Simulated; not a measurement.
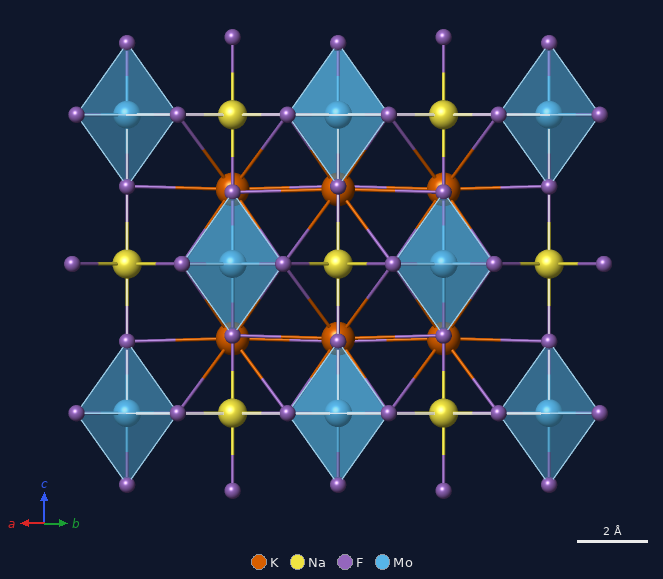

An orthographic polyhedral view of the structure, along [110]. The lines enclose the conventional unit cell; boundary atoms appear with their images. Some neighbours outside the box are added.

Unit-cell dimensions: a = 8.60 Å, b = 8.60 Å, c = 8.60 Å, α = 90.00°, β = 90.00°, γ = 90.00°.

Treated as bonds: F–K up to 3.38 Å, F–Mo up to 2.60 Å, F–Na up to 2.82 Å (cut-off distances).

The composition is K$_{2}$NaMoF$_{6}$.

Question: What kind of lattice is this?

Answer: Face-centred cubic.

Question: What are the neighbours of Mo?

Answer: Each Mo has six F in an octahedral arrangement at about 2.1 Å.

Question: How far does the bonding extend?

Answer: With all bonds counted the structure is a three-dimensional framework. Leaving out the bonds to K and Na, what remains is separate MoF6 groups.

The picture shows a structure as deposited in the Crystallography Open Database, scaled to 103.7 % of the listed volume; the geometry isn't optimised. It was the input of a calculation with the program.

The run behind this (10 atoms in its input) took 61 s on one thread (processor not recorded). The program was a development build.
